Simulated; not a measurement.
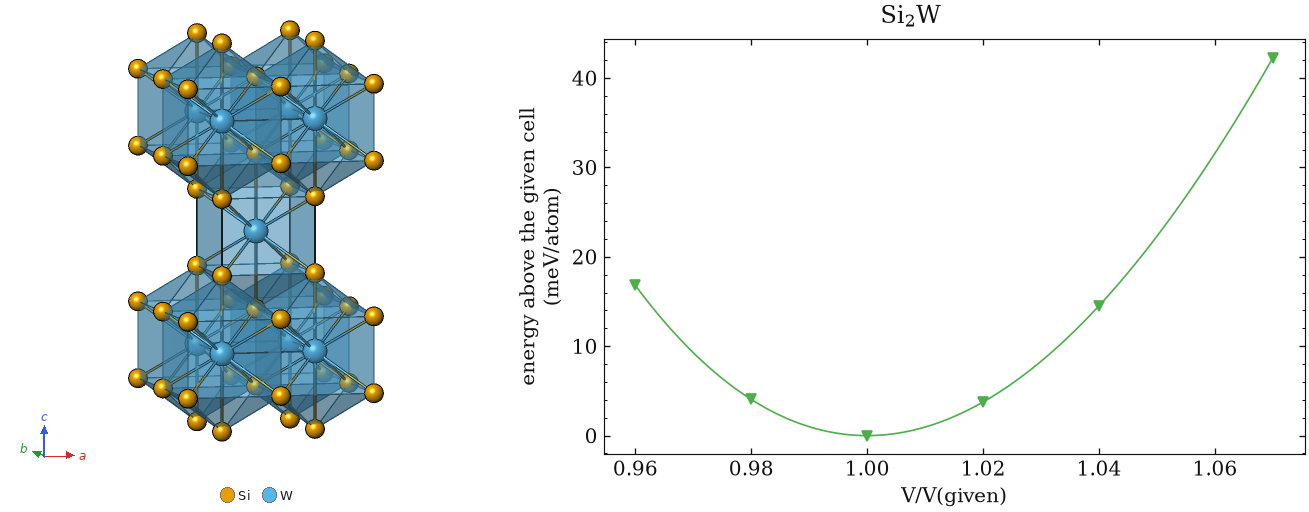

Plotted: energy above the given cell against V/V(given) for Si₂W, space group I4/mmm (No. 139). The conventional cell is drawn beside the plot.

Cell as given: a = 4.515 Å, b = 4.515 Å, c = 4.515 Å, α = 138.33°, β = 138.33°, γ = 60.40°; 3 atoms.

How it was computed, with an electronic-structure code: plane-wave density functional theory, PAW datasets, Gaussian smearing 0.05 eV: equation of state, the given cell scaled in volume with shape and atoms relaxed at each volume (as far as symmetry leaves them free); third-order Birch-Murnaghan fit. Level: r2SCAN, no spin polarisation.

PAW set soft_2; wave cutoff 500 eV; k mesh 14×14×14; symmetry use detected.

V(given) is 13.42 Å³/atom.

Q: Give the fitted equation-of-state parameters.

A: A third-order Birch–Murnaghan fit gives V0 = 13.42 Å³/atom, B0 = 233 GPa and B′ = 4.4.

Q: Is there a gap?

A: No, the levels on the k mesh show a metal at every point.

Wall times with 3 atoms in the input, where recorded: r2SCAN fixed-volume relaxation (5 runs), 25 to 29 s each; r2SCAN single point, 31 s. They ran on 4 threads of Arm Neoverse V2. The times give a sense of scale, and aren't a controlled comparison. The hosts were shared with other jobs. The program was a development build.
